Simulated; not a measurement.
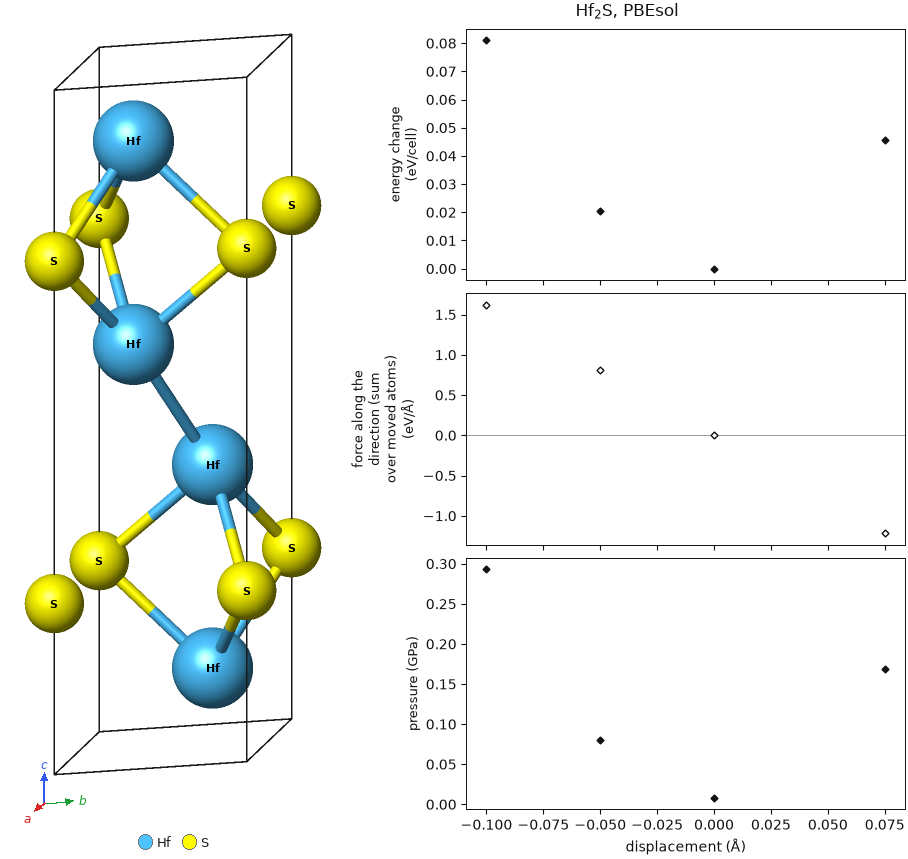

The plot gives the computed energy change, force along the direction (sum over moved atoms) and pressure against displacement for Hf₂S, space group P6_3/mmc (No. 194). The cell is drawn beside the plot.

Structure:
```yaml
crystal:
  lattice:
    - [3.34653, 0.00000, 0.00000]
    - [-1.67327, 2.89818, 0.00000]
    - [0.00000, 0.00000, 11.66424]
  atoms:
    - { symbol: Hf, position: [0.66667, 0.33333, 0.89862] }
    - { symbol: Hf, position: [0.33333, 0.66667, 0.39862] }
    - { symbol: Hf, position: [0.66667, 0.33333, 0.60138] }
    - { symbol: Hf, position: [0.33333, 0.66667, 0.10138] }
    - { symbol: S, position: [0.00000, 0.00000, 0.75000] }
    - { symbol: S, position: [0.00000, 0.00000, 0.25000] }
```

How it was computed, with an electronic-structure code: all atoms of one element of a crystal moved along a line, all else fixed, by plane-wave density functional theory with PAW datasets, free energies less that of the undisturbed cell, pressure positive in compression; scalar-relativistic. Level: PBEsol, no spin polarisation.

- wave cutoff: 420 eV
- k mesh: 18×18×4
- occupations: Gaussian
- smearing width: 0.15 eV
- k shift: (0, 0, 0) (mesh steps)
- start: relaxed
- moved element: S
- direction: (−0.5, −0.866, 0) (Cartesian unit vector)

Q: Is the given structure stable along this path?

A: Yes: the energy rises on both sides of the starting structure, which is therefore a minimum along this path.

Q: Read off the course of the force along the direction (sum over moved atoms).

A: It falls from 1.62 eV/Å at displacement −0.100 Å to −1.22 eV/Å at 0.075 Å, and changes sign near 0.000 Å.

Q: Read off the course of the pressure.

A: It goes from 0.293 GPa at displacement −0.100 Å to 0.169 GPa at 0.075 Å, not monotonically, with a low of 0.008 GPa at 0.000 Å.

Time and hardware: 4 of the runs behind this (PBEsol single point; inputs of 6 atoms) took 1.8 to 7.9 min of wall time each, on one thread of Arm Neoverse N1. Launch command: `dft run input.yaml --threads 1 --pin off --max-ram 2560MiB --backend cpu --events-out ev --progress --plain --runs-dir out`. The hosts were shared with other jobs. The program was a development build.
